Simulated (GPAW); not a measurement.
# MgO (Fm-3m) in GPAW: reference runs

How does MgO come out in PBE? The cell is run as given.

Everything below comes from runs of GPAW 26.7.0. Logs are shortened: lines on timing, memory, paths and dates and some standing lists are left out, and cuts for length are marked. The log counts tension as positive stress, the text compression.

**Experimental background.**

From “Electronic structure of alkaline earth and post-transition metal oxides”, 2009, arxiv:0908.1581, for a bulk crystal of MgO: band gap 7.83 eV.

How close the calculation comes is told below.

### 1 The crystal as given

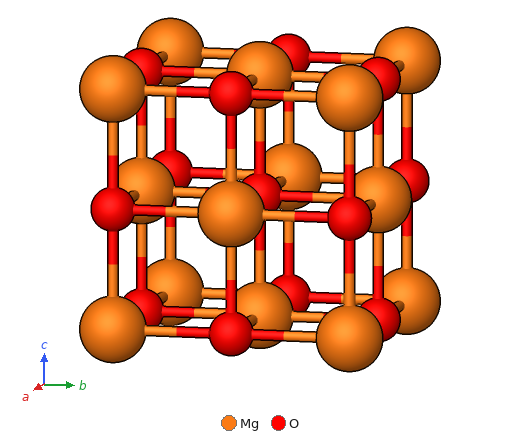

The structure, seen slightly off an axis (magnesium orange, oxygen red).

The cell is a database's computed one.

### 2 Single point, PBE

Contents of run.py:

```python
from ase import Atoms
from ase.dft.bandgap import bandgap
from ase.io import write
from ase.units import GPa
from gpaw import GPAW, PW

atoms = Atoms(['Mg', 'O'],
              cell=[[0.0, 2.0970013927, 2.0970013927],
                    [2.0970013927, 0.0, 2.0970013927],
                    [2.0970013927, 2.0970013927, 0.0]],
              scaled_positions=[[0.0, 0.0, 0.0],
                                [0.5, 0.5, 0.5]],
              pbc=True)

calc = GPAW(mode=PW(800),
            xc='PBE',
            kpts={'size': (11, 11, 11), 'gamma': True},
            occupations={'name': 'fermi-dirac', 'width': 0.05},
            nbands=16,
            convergence={'density': 1e-05, 'energy': 1e-05},
            maxiter=150,
            txt='gpaw.txt')
atoms.calc = calc
energy = atoms.get_potential_energy()
forces = atoms.get_forces()
stress = atoms.get_stress()
calc.write('gs.gpw')
write('result.traj', atoms)
print(f'Energy: {energy:.6f} eV')
print('Forces (eV/A):')
print(forces.round(4))
print('Stress (GPa):', (stress / GPa).round(3))
print('Fermi level:', round(calc.get_fermi_level(), 4), 'eV')
print(f'Gap: {bandgap(calc)[0]:.4f} eV, direct: {bandgap(calc, direct=True)[0]:.4f} eV')
```

Potentials or basis: GPAW PAW data sets (gpaw-data 1.2.1), pw.

Command:

```bash
$ OMP_NUM_THREADS=1 python run.py
```

gpaw.txt:

```text
__  _  _
 | _ |_)|_||  |
 |__||  | ||/\| - 26.7.0

Input parameters:
  mode=PW(ecut=800.0),
  convergence={'density': 1e-05, 'energy': 1e-05},
  kpts=MonkhorstPack(size=(11, 11, 11), gamma=True),
  maxiter=150,
  nbands=16,
  occupations=Occupations(name='fermi-dirac', width=0.05),
  xc=XC(name='PBE')

Diagonalizing LCAO Hamiltonian
Converting LCAO to pw mode

              O

       Mg

Atoms  # Å, Bohr magnetons
|   | symbol |        x |        y |        z |    initial magnetic moments |
|---|--------|----------|----------|----------|-----------------------------|
| 0 |     Mg | 0.000000 | 0.000000 | 0.000000 | ( 0.0000,  0.0000,  0.0000) |
| 1 |      O | 2.097001 | 2.097001 | 2.097001 | ( 0.0000,  0.0000,  0.0000) |

Unit cell  # Å
| periodic |        x |        y |        z |  lengths |    angles |
|----------|----------|----------|----------|----------|-----------|
|      yes | 0.000000 | 2.097001 | 2.097001 | 2.965608 | 60.000000 |
|      yes | 2.097001 | 0.000000 | 2.097001 | 2.965608 | 60.000000 |
|      yes | 2.097001 | 2.097001 | 0.000000 | 2.965608 | 60.000000 |

Number of symmetries: 48
Symmetry operations  # r_c * U_cc + t_c -> r_c
|    | kind |            matrix            |
|----|------|------------------------------|
|  0 |  σ   |  1, 0, 0,  1, 0,-1,  1,-1, 0 |
|  1 |  C2  |  1, 0, 0,  1,-1, 0,  1, 0,-1 |
|  2 |  E   |  1, 0, 0,  0, 1, 0,  0, 0, 1 |
|  3 |  σ   |  1, 0, 0,  0, 0, 1,  0, 1, 0 |
|  4 |  C4  |  1, 0,-1,  1, 0, 0,  1,-1, 0 |
|  5 |  S6  |  1, 0,-1,  1,-1, 0,  1, 0, 0 |
|  6 |  σ   |  1, 0,-1,  0, 1,-1,  0, 0,-1 |
|  7 |  C3  |  1, 0,-1,  0, 0,-1,  0, 1,-1 |
|  8 |  S6  |  1,-1, 0,  1, 0, 0,  1, 0,-1 |
|  9 |  C4  |  1,-1, 0,  1, 0,-1,  1, 0, 0 |
| 10 |  C3  |  1,-1, 0,  0,-1, 1,  0,-1, 0 |
| 11 |  σ   |  1,-1, 0,  0,-1, 0,  0,-1, 1 |
| 12 |  σ   |  0, 1, 0,  1, 0, 0,  0, 0, 1 |
| 13 |  C4  |  0, 1, 0,  0, 1,-1, -1, 1, 0 |
| 14 |  C3  |  0, 1, 0,  0, 0, 1,  1, 0, 0 |
| 15 |  S6  |  0, 1, 0, -1, 1, 0,  0, 1,-1 |
| 16 |  C2  |  0, 1,-1,  1, 0,-1,  0, 0,-1 |
| 17 |  σ   |  0, 1,-1,  0, 1, 0, -1, 1, 0 |
| 18 |  S4  |  0, 1,-1,  0, 0,-1,  1, 0,-1 |
| 19 |  C4  |  0, 1,-1, -1, 1, 0,  0, 1, 0 |
| 20 |  C3  |  0, 0, 1,  1, 0, 0,  0, 1, 0 |
| 21 |  σ   |  0, 0, 1,  0, 1, 0,  1, 0, 0 |
| 22 |  S6  |  0, 0, 1,  0,-1, 1, -1, 0, 1 |
| 23 |  C4  |  0, 0, 1, -1, 0, 1,  0,-1, 1 |
| 24 |  S4  |  0, 0,-1,  1, 0,-1,  0, 1,-1 |
| 25 |  C3  |  0, 0,-1,  0, 1,-1,  1, 0,-1 |
| 26 |  C2  |  0, 0,-1,  0,-1, 0, -1, 0, 0 |
| 27 |  S6  |  0, 0,-1, -1, 0, 0,  0,-1, 0 |
| 28 |  S4  |  0,-1, 1,  1,-1, 0,  0,-1, 0 |
| 29 |  C4  |  0,-1, 1,  0, 0, 1, -1, 0, 1 |
| 30 |  C2  |  0,-1, 1,  0,-1, 0,  1,-1, 0 |
| 31 |  σ   |  0,-1, 1, -1, 0, 1,  0, 0, 1 |
| 32 |  C3  |  0,-1, 0,  1,-1, 0,  0,-1, 1 |
| 33 |  S6  |  0,-1, 0,  0, 0,-1, -1, 0, 0 |
| 34 |  S4  |  0,-1, 0,  0,-1, 1,  1,-1, 0 |
| 35 |  C2  |  0,-1, 0, -1, 0, 0,  0, 0,-1 |
| 36 |  C2  | -1, 1, 0,  0, 1, 0,  0, 1,-1 |
| 37 |  S6  | -1, 1, 0,  0, 1,-1,  0, 1, 0 |
| 38 |  S4  | -1, 1, 0, -1, 0, 1, -1, 0, 0 |
| 39 |  C3  | -1, 1, 0, -1, 0, 0, -1, 0, 1 |
| 40 |  S6  | -1, 0, 1,  0, 0, 1,  0,-1, 1 |
| 41 |  C2  | -1, 0, 1,  0,-1, 1,  0, 0, 1 |
| 42 |  C3  | -1, 0, 1, -1, 1, 0, -1, 0, 0 |
| 43 |  S4  | -1, 0, 1, -1, 0, 0, -1, 1, 0 |
| 44 |  C2  | -1, 0, 0,  0, 0,-1,  0,-1, 0 |
| 45 |  i   | -1, 0, 0,  0,-1, 0,  0, 0,-1 |
| 46 |  σ   | -1, 0, 0, -1, 1, 0, -1, 0, 1 |
| 47 |  C2  | -1, 0, 0, -1, 0, 1, -1, 1, 0 |

BZ-sampling:
  Number of BZ points: 1331
  Number of IBZ points: 56

  Monkhorst-Pack size: [11, 11, 11]
  Monkhorst-Pack shift: [0, 0, 0]

K-points  # in reciprocal-cell coordinates
|     |                                coordinates |     weight |
|-----|--------------------------------------------|------------|
|   0 | (  0.00000000,   0.00000000,   0.00000000) | 0.00075131 |
|   1 | (  0.09090909,   0.09090909,   0.00000000) | 0.00450789 |
|   2 | (  0.09090909,   0.09090909,   0.09090909) | 0.00601052 |
|   3 | (  0.18181818,   0.09090909,   0.09090909) | 0.00901578 |
|   4 | (  0.18181818,   0.18181818,   0.00000000) | 0.00450789 |
|   5 | (  0.18181818,   0.18181818,   0.09090909) | 0.01803156 |
|   6 | (  0.18181818,   0.18181818,   0.18181818) | 0.00601052 |
|   7 | (  0.27272727,   0.18181818,   0.09090909) | 0.01803156 |
|   8 | (  0.27272727,   0.18181818,   0.18181818) | 0.01803156 |
|   9 | (  0.27272727,   0.27272727,   0.00000000) | 0.00450789 |
| ... |                                            |            |
|  55 | (  0.45454545,   0.45454545,   0.45454545) | 0.00601052 |

Plane wave coefficients: 959
Cutoff: 800.0 eV

Spin-components: 1 (collinear spins)
Bands:           16
Projectors:      10
Spin-degeneracy: 2
Datatype:        complex128

Density:
  Valence electrons: 16.0
  Components: 1
  Grid points: [20 20 20]
  Charge: 0.0  # |e|

Potential:
  Grid points: [20 20 20]

species:
  Mg:
    name:    Magnesium
    Z:       12.0
    valence: 10
    core:    2
    charge:  0.0  # [|e|]
    compensation charges:
      type: gauss
      rc: 0.33  # [Å]
      lmax: 2
    cutoffs:
      filter: 1.86  # [Å]
      core: 0.54  # [Å]
    projectors
    | kind |    occ | energy [eV] | rcut [Å] |
    |------|--------|-------------|----------|
    |   2s |  2.000 |     -79.840 |    1.090 |
    |   3s |  2.000 |      -4.705 |    1.090 |
    |   2p |  6.000 |     -46.613 |    1.085 |
    |   3p |  0.000 |      -1.330 |    1.085 |
    |    d |        |       0.000 |    1.037 |

    Using partial waves for Mg as LCAO basis

  O:
    name:    Oxygen
    Z:       8.0
    valence: 6
    core:    2
    charge:  0.0  # [|e|]
    compensation charges:
      type: gauss
      rc: 0.21  # [Å]
      lmax: 2
    cutoffs:
      filter: 1.17  # [Å]
      core: 0.83  # [Å]
    projectors
    | kind |    occ | energy [eV] | rcut [Å] |
    |------|--------|-------------|----------|
    |   2s |  2.000 |     -23.961 |    0.688 |
    |   2p |  4.000 |      -9.029 |    0.598 |
    |    s |        |       3.251 |    0.688 |
    |    p |        |      18.182 |    0.598 |
    |    d |        |       0.000 |    0.619 |

    Using partial waves for O as LCAO basis

Reference energy: -7490.497190  # eV

eigensolver:
  PPCG
  Converge bands: occupied
  niter=2

density mixing:
  MSR1-Mixer
  Pratt-step length: 0.05
  Maximum mixing coefficient: 0.75
  Old densities: 10
  SVD Regularization: 0.005
  Good broyden scale: 1.0
  Trust region scale: 1.0
  Backstep threshold: 4.0
  History deletion threshold: 6.0
  Fourier metric: weight=20.0, sigma=0.015

occupation numbers:
  Fermi-Dirac:
    width: 0.0500  # eV

poisson solver:
  ecut: 6400.0  # eV

xc functional:
[... 9 lines left out ...]
|iter     | |      energy | eigst |  dens |
|---------|-|-------------|-------|-------|
|iter:   1| |  -13.516536 | +0.17 |       |
|iter:   2| |  -13.159845 | -2.14 | -0.99 |
|iter:   3| |  -12.183760 | -1.37 | -1.04 |
|iter:   4| |  -12.189972 | -3.10 | -1.58 |
|iter:   5| |  -12.195715 | -3.07 | -1.85 |
|iter:   6| |  -12.195768 | -5.29 | -3.02 |
|iter:   7| |  -12.195785c| -6.18 | -3.40 |
|iter:   8| |  -12.195785c| -7.95c| -4.39 |
|iter:   9| |  -12.195785c| -8.21c| -5.14c|

Converged in 9 steps
Energy contributions relative to reference atoms: (reference = -7490.497190)

Energy contributions:
  Kinetic:          13.284714
  Coulomb:         -11.227278
  Zero:              0.191287
  External:          0.000000
  Xc:              -14.444509
  Entropy:          -0.000000
  Spinorbit:         0.000000
  ----------------------------
  Free energy:     -12.195785
  Extrapolated:    -12.195785

dipole moment: (-6.014540, -6.014540, -6.014540)  # |e|*Ang

Fermi level: 5.939
Eigenvalues  # (at kpt = [0.000, 0.000, 0.000])
| band index |      eig [eV] | occ [0-2] |
|------------|---------------|-----------|
|          0 |       -67.346 |     2.000 |
|          1 |       -34.089 |     2.000 |
|          2 |       -34.089 |     2.000 |
|          3 |       -34.089 |     2.000 |
|          4 |       -12.274 |     2.000 |
|          5 |         5.010 |     2.000 |
[... 8 lines left out ...]
|         14 |        26.672 |     0.000 |
|         15 |        29.621 |     0.000 |

Gap: 4.895 eV
Transition (v -> c):
  (s=0, k=0, n=7, [0.00, 0.00, 0.00]) -> (s=0, k=0, n=8, [0.00, 0.00, 0.00])
No difference between direct/indirect transitions

Forces  # eV/Ang
|        x |        y |       z |
|----------|----------|---------|
| -0.00000 | -0.00000 | 0.00000 |  # Mg   0
| -0.00000 |  0.00000 | 0.00000 |  # O    1

Stress tensor  # eV/Ang^3
|         x |         y |         z |
|-----------|-----------|-----------|
| -0.043490 |  0.000000 |  0.000000 |
|  0.000000 | -0.043490 |  0.000000 |
|  0.000000 |  0.000000 | -0.043490 |

# Writing to gs.gpw (mode='')
```

It took 8.1 s on 1 thread of Intel Xeon 6975P-C (Granite Rapids), shared host; peak memory 0.15 GiB.

What came out:

| Property | Result |
| --- | --- |
| Free energy | -12.1958 eV |
| Pressure | 7.0 GPa |
| Band gap on the k mesh | 4.89 eV, direct |

Levels at points of the mesh, in eV from the valence-band top:
| k point | band 6 | band 7 | band 8 | band 9 | band 10 | band 11 |
| --- | --- | --- | --- | --- | --- | --- |
| (0.00, 0.00, 0.00) | 0.00 | 0.00 | 0.00 | 4.89 | 15.90 | 15.90 |

### 3 Against experiment

Step 2. Against the measured gap of MgO, 7.83 eV (quoted in “Electronic structure of alkaline earth and post-transition metal oxides”, 2009, arxiv:0908.1581), the calculated 4.89 eV is off by -2.94 eV. The value is that of PBE, without temperature or zero-point motion. Semilocal functionals fall short of measured gaps as a rule. The cell is a database's relaxed one, not the measured one, which moves gaps too.
